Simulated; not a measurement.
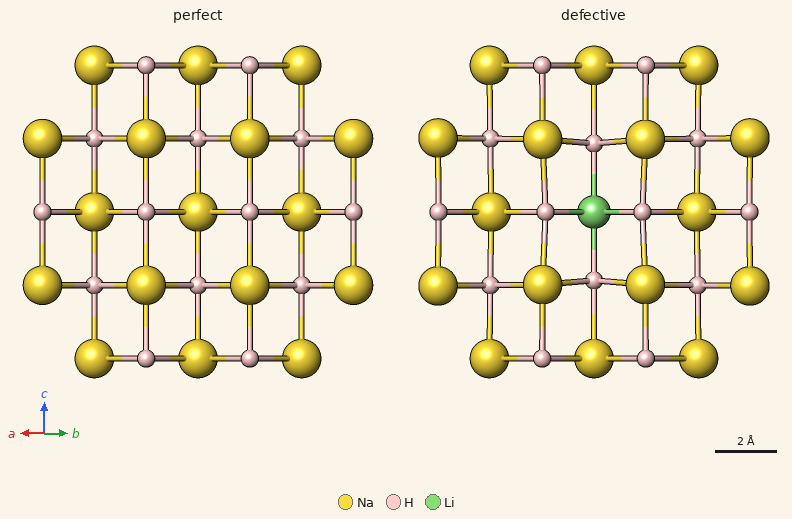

Left: perfect NaH. Right: the same region with one point defect, after relaxing the atoms in a supercell of 32 sites. A ball-and-stick model of the atoms within 6.0 Å of one point, in a slice 4.2 Å thick across the line of sight, seen along [110].

The calculation used DFT PBE, scalar-relativistic, plane waves, PAW. Settings: plane-wave cutoff 420 eV; k-point mesh 2 × 2 × 2; occupations gaussian; smearing width 0.01 eV; mesh shifted by (0.5, 0.5, 0.5); collinear spin. The cell is small and the k-mesh coarse, so the numbers are rough. A uniform background neutralises the charged cell. The axes drawn are those of the host's conventional cell.

What kind of defect was made?

Answer. A sodium atom is replaced by lithium.

The charge state of the cell is +1.

What does the relaxation do around it?

Answer. In the host the Na atom has 6 H at 2.42 Å; the Li atom ends with 6 H at 2.26 Å. Of the host's atoms, a hydrogen atom moves furthest from its site, by 0.16 Å.

Wall time of the runs with 32 atoms in the input, where recorded: PBE single point, 2.5 s; PBE relaxation, 15 s. They ran on 4 threads of Arm Neoverse V2. Each time covers all that its run computed. The machines were shared, so the times are rough. The program was a development build.
